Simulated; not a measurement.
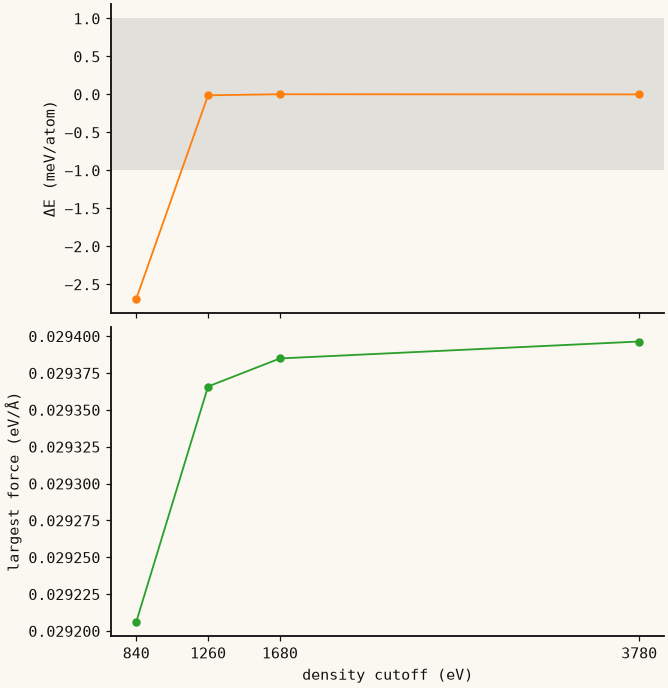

Scan of the density cutoff.
Al$_{3}$GaN$_{4}$ (Pm, 8 atoms in the cell); the program, DFT PBE, scalar-relativistic, plane waves, PAW; cutoff 420 eV, 6×8×4 k-mesh, Gaussian smearing of 0.02 eV.
ΔE is the free energy less its value at the largest setting, 3780 eV.
Dashed lines or grey bands mark the tolerance: 1 meV/atom.

### What is enough for the free energy to 1 meV/atom?

The free energy is within 1 meV/atom of the largest setting's value from 1260 eV on. It is off by −2.7 meV/atom at 840 eV.

### And the largest force, to 0.005 eV/Å?

The largest force is within 0.005 eV/Å of the largest setting's value at every setting shown, 840 eV included. The largest deviation is 0.0002 eV/Å.

Cost: 4 timed runs behind this (PBE single point; inputs of 8 atoms) took 16 to 31 s of wall time each, on 2 threads of Intel Xeon at 2.5 GHz (Skylake/Cascade Lake). The hosts were shared, so the times are rough. The program was a development build.
